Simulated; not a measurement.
System: TaNi₃, space group I4/mmm (No. 139).

Structure:
```yaml
crystal:
  lattice:
    - [-2.57085, -2.57088, 0.00000]
    - [2.57085, -2.57088, 0.00000]
    - [0.00000, 0.00000, 14.99648]
  atoms:
    - { symbol: Ta, position: [0.00000, 0.00000, 0.93750] }
    - { symbol: Ta, position: [0.50000, 0.50000, 0.18750] }
    - { symbol: Ta, position: [0.00000, 0.00000, 0.43750] }
    - { symbol: Ta, position: [0.50000, 0.50000, 0.68750] }
    - { symbol: Ni, position: [0.00000, 0.00000, 0.18750] }
    - { symbol: Ni, position: [0.50000, 0.50000, 0.43750] }
    - { symbol: Ni, position: [0.00000, 0.00000, 0.68750] }
    - { symbol: Ni, position: [0.50000, 0.50000, 0.93750] }
    - { symbol: Ni, position: [0.50000, 0.00000, 0.06250] }
    - { symbol: Ni, position: [0.00000, 0.50000, 0.31250] }
    - { symbol: Ni, position: [0.50000, 0.00000, 0.56250] }
    - { symbol: Ni, position: [0.00000, 0.50000, 0.81250] }
    - { symbol: Ni, position: [0.50000, 0.00000, 0.31250] }
    - { symbol: Ni, position: [0.00000, 0.50000, 0.56250] }
    - { symbol: Ni, position: [0.50000, 0.00000, 0.81250] }
    - { symbol: Ni, position: [0.00000, 0.50000, 0.06250] }
```

Calculation: rigid opening of a crystal across a plane by lengthening cell vector c along the normal, one cut a cell, unrelaxed, by plane-wave density functional theory with PAW datasets, free energies less that of the undisturbed cell; scalar-relativistic. Level: PBE, no spin polarisation.

- wave cutoff: 420 eV
- k mesh: 13×13×3
- occupations: Gaussian
- smearing width: 0.15 eV
- k shift: (0, 0, 0) (mesh steps)
- start: relaxed
- height of the cut: 0 (fraction of cell vector c)

Describe the result: the separation energy and traction against opening. The opening takes the values 0.0, 0.5, 1.0, 3.0 Å.

The separation energy rises from 0.0 mJ/m² at opening 0.0 Å to 5158.1 mJ/m² at 3.0 Å. The traction goes from 0.11 GPa at opening 0.0 Å to 2.12 GPa at 3.0 Å, not monotonically, with a high of 32.89 GPa at 0.5 Å.

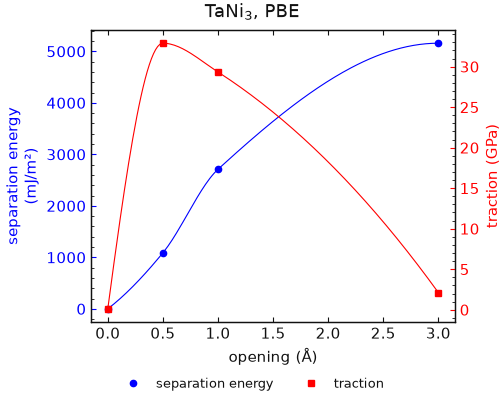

Note: no spin polarisation, a magnetic state may lie lower.

Run times: 4 of the runs behind this (PBE single point; inputs of 16 atoms) needed 2.4 to 6.3 min of wall time each, on 2 threads of Arm Neoverse V1. Launch command: `dft run input.yaml --threads 2 --pin off --max-ram 5120MiB --backend cpu --events-out ev --progress --plain --runs-dir out`. The hosts were shared, and the program was a development build.
